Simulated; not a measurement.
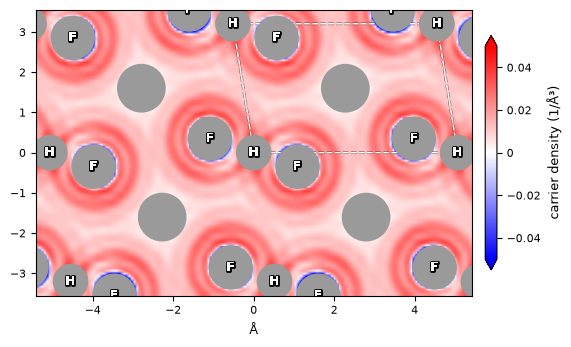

NaHF2. Where the hole sits when 0.2 electron is taken from the 4-atom cell of the calculation (uniform compensating background, atoms fixed); the change of density for each carrier, counted positive where the carrier is: a map on the (010) plane of the conventional cell, with grey discs over the atomic cores. Cores are masked to 1.0 Å (Na), 0.4 Å (H) and 0.6 Å (F).

Space group C2; the calculation finds a residual pressure of about −3 GPa at this fixed cell. The cell comes from a database of computed structures, not from a measurement.

Computed with an electronic-structure code, DFT r2SCAN, scalar-relativistic, plane waves, PAW.

The plotted fields are those of the smooth pseudo-waves, so they aren't physical inside the PAW spheres.

On which atoms does the carrier sit?

Summed over atomic cells sized by the Bader volumes, the hole divides as F about 95 %, Na little and H little; the most favoured element is F, which fills 80 % of the volume.
- Over the whole cell, outside the cores, it is densest at the edge of the masked core of F.
- Screening moves a further 0.1 e the other way for each carrier.
- These are shares of the net change, screening included; the states that take the carrier can be more concentrated.

Of two timed runs behind this (inputs of 4 atoms), the shorter took 33 s of wall time and the longer 34 s, on one thread of Intel Xeon 6975P-C (Granite Rapids). Launch command: `dft run input.yaml --threads 1 --pin off --max-ram 2560MiB --backend cpu --events-out ev --progress --plain --runs-dir out`. The hosts were shared, and the program was a development build.
